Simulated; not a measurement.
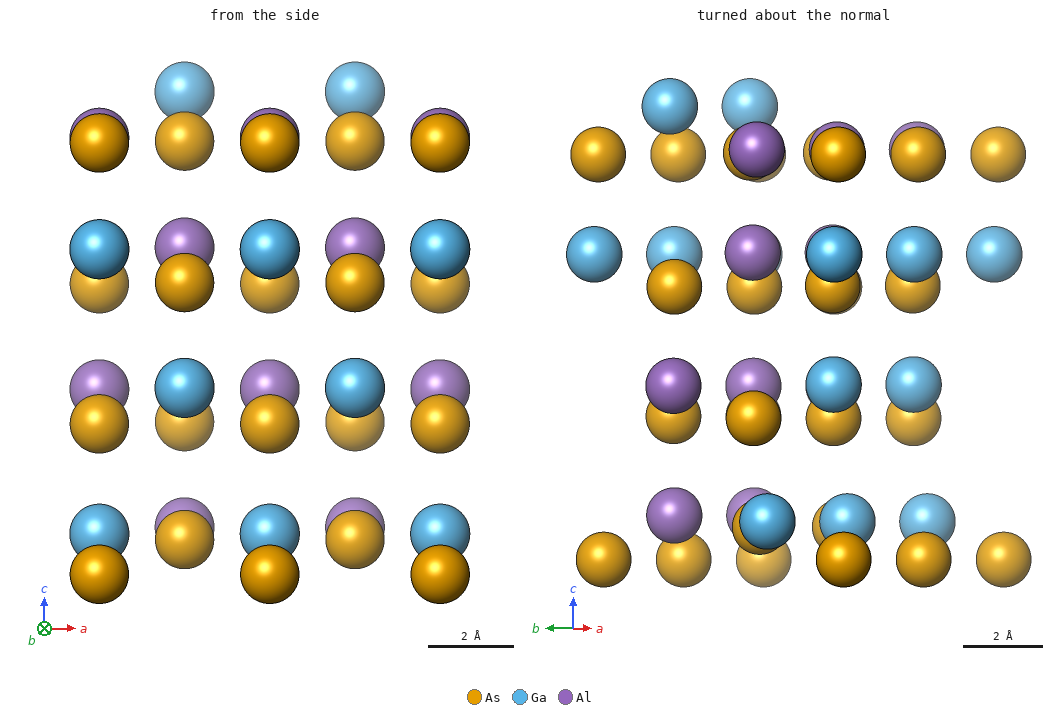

A spheres-only picture of a periodic slab, seen from the side and turned about the normal. The surface normal points up in side views; the vacuum is left out. 2×1 cells are drawn in the plane, with atoms at the edges repeated.

The cell holds 4 Al, 4 Ga, 8 As. The slab was cut from bulk AlGaAs2 (R3m).

> How is each face terminated?

The top face ends in Ga, the bottom face in As. The faces differ, so the slab can carry a dipole.

> Read the thickness off the scale bar.

About 11 Å from the lowest to the highest atom.

> What is the order of the atomic planes, starting from the top?

Eight planes: Ga / AlAs2 / AlGa / As / AlGa / As / AlGaAs / As.

> Which lattice plane is parallel to the surface?

(0 1 2).

Electronic-structure method: unnamed code, DFT PBE, scalar-relativistic, plane waves, PAW. Parameters: a kinetic-energy cutoff of 420 eV, the zone sampled with 7×4×1 points, Gaussian smearing of 0.05 eV, no spin polarisation.

> What is the work function on either side?

4.24 eV at the top and 5.50 eV at the bottom.

The initial geometry was a structure based on an entry of the Materials Project, from which, or from its relaxed cell, a slab was cut. The atoms were relaxed in a fixed cell with the program, DFT PBE, scalar-relativistic, plane waves, PAW.

The PBE relaxation behind this (16 atoms in its input) took 21 min (wall time) on 2 threads of Intel Xeon at 2.5 GHz (Skylake/Cascade Lake), with a peak memory of 1.7 GiB. Launch command: `dft run input.yaml --threads 2 --pin off --max-ram 5120MiB --backend cpu --events-out ev --progress --plain --runs-dir out`. The host was shared, and the program was a development build.
